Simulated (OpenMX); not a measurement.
# A series of single points on Ca

System: Ca (1 atom in the cell).
Method: Kohn-Sham DFT of a periodic cell, PBE, OpenMX 2013 PBE set, no spin polarisation (OpenMX 3.8.5).

The 7 runs differ only in the geometry, by an even scaling of the cell at fixed fractional positions. The structure derives from a Materials Project entry.

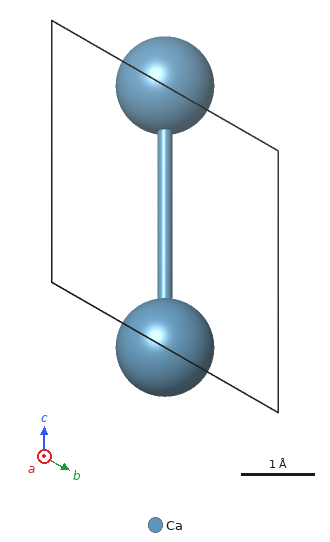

Figure 1. The structure of run 4 (ball-and-stick view of the cell of the calculation, along the a axis; atoms are numbered from 1 in the order of the input).

**Input of run 4**
```
System.CurrrentDirectory             ./
System.Name                          Ca
DATA.PATH                            ./DFT_DATA13
level.of.stdout                      1
level.of.fileout                     0
Species.Number                       1
<Definition.of.Atomic.Species
  Ca  Ca9.0-s3p2d1           Ca_PBE13
Definition.of.Atomic.Species>

Atoms.Number                         1
Atoms.SpeciesAndCoordinates.Unit     FRAC
<Atoms.SpeciesAndCoordinates
    1  Ca    0.5000000000    0.5000000000    0.0000000000   5.000  5.000
Atoms.SpeciesAndCoordinates>

Atoms.UnitVectors.Unit               Ang
<Atoms.UnitVectors
    -2.2052049036    2.2052049036    2.1961148100
     2.2052049036   -2.2052049036    2.1961148100
     2.2052049036    2.2052049036   -2.1961148100
Atoms.UnitVectors>

scf.XcType                           GGA-PBE
scf.SpinPolarization                 off
scf.ElectronicTemperature            580.226
scf.energycutoff                     260.0
scf.maxIter                          100
scf.EigenvalueSolver                 band
scf.Kgrid                            9 9 9
scf.Mixing.Type                      rmm-diisk
scf.Init.Mixing.Weight               0.05
scf.Min.Mixing.Weight                0.001
scf.Max.Mixing.Weight                0.3
scf.Mixing.History                   25
scf.Mixing.StartPulay                8
scf.criterion                        1.0e-8
scf.stress.tensor                    on
MD.Type                              nomd
```

Command:
```bash
openmx Ca.dat -nt 1 > Ca.std
```

Run 6 has the same physical settings and fractional positions; its lattice vectors (Å) are:
```
  -2.234224    2.234224    2.225014
   2.234224   -2.234224    2.225014
   2.234224    2.234224   -2.225014
```

**Results, with one run withheld**

```tsv
run	volume per atom (Å³)	free energy per atom, from the lowest run given (meV)
1	40.155	12.10
2	41.009	5.93
3	41.864	1.91
4	42.718	0.08
5	43.573	0.00
6	44.427	?
7	45.281	5.02
```

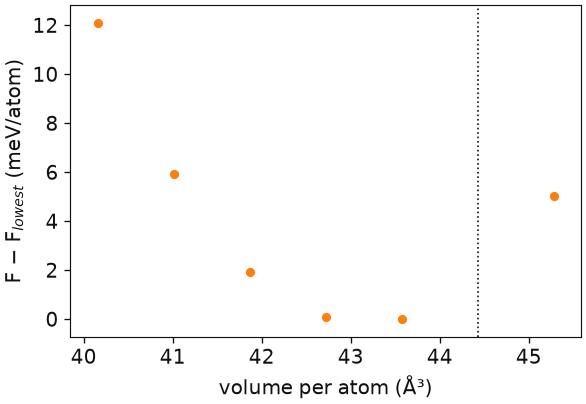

Figure 2. Free energy per atom of the runs given; the dotted line marks run 6.

What should run 6 give?

A cubic polynomial in V^(−2/3) (the Birch–Murnaghan form), fitted to the 6 runs given, misses them by at most 0.04 meV per atom. With x = V^(−2/3) − 0.08227 Å⁻², it reads F = 0.56649 + 1540.3 x + 7.7306e+05 x² − 3.4915e+06 x³ (meV per atom). At run 6 it gives 1.72 meV per atom, and the run itself gives 1.69. The fit has its minimum at 43.154 Å³ per atom, where V d²F/dV² gives 17.1 GPa. Cell shape and fractional positions are held, so this is the stiffness under even scaling; the relaxed bulk modulus wasn't computed.

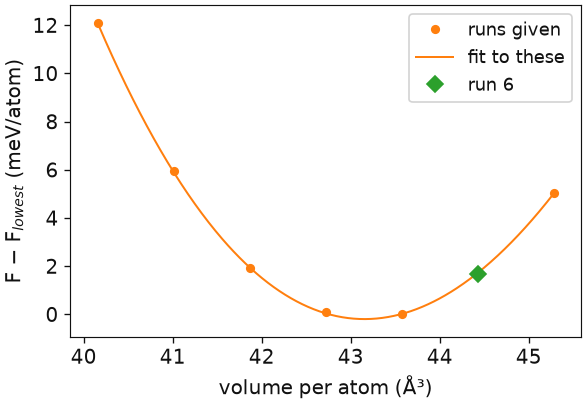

Figure 3. The fit and the withheld run.

**Some lines of the output (run 6)**
```
[...]
  Cell_Volume =    299.807696550988 (Bohr^3)
        Total energy (Hartree) at MD = 1
   kloop=0
   kloop=1
   kloop=364
```

Notes: With a small basis of atomic orbitals these values can differ much from converged plane-wave results.

Run times: 6 timed runs behind this (PBE single point) took 25 to 34 s of wall time each (median 29 s), on one thread of Intel Xeon Platinum 8488C (Sapphire Rapids). The hosts were shared with other jobs.
